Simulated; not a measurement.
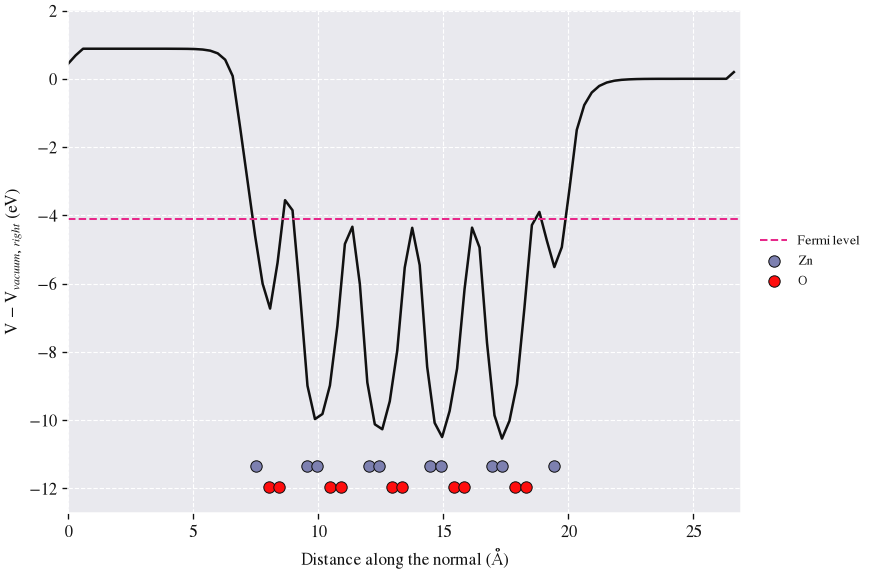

Plane-averaged electrostatic potential energy of an electron across the slab; circles at the bottom mark the heights of the atoms.

The material is a (101) slab cut from ZnO (P6_3mc), unrelaxed, ended by Zn planes, 20 atoms in the cell.

Level of theory: DFT PBEsol, scalar-relativistic, plane waves, PAW, no spin polarisation, 9×5×1 k mesh, 420 eV cutoff, Gaussian smearing of 0.05 eV.

### What is the work function?

The work function is 4.11 eV at the right face and 4.99 eV at the left.

### How thick are slab and vacuum?

The outermost atoms are 11.9 Å apart, which leaves 15.0 Å of vacuum in a cell 26.9 Å high.

### Do the two faces differ, and what does that say about the slab's dipole?

The vacuum level is 0.88 eV higher at the left than at the right, so the slab carries a dipole along its normal; the ramp in the vacuum, at or near the edge of the plot, is the dipole correction that keeps each side flat.

The atoms aren't at rest in this cell (largest force 2.2 eV/Å), so the relaxed material can differ.

Time and hardware: the PBEsol single point behind this (20 atoms in its input) took 88 s (wall time) on 2 threads of Intel Xeon Platinum 8488C (Sapphire Rapids), with a peak memory of 1.5 GiB. The host was shared, so the time is rough. The program was a development build.
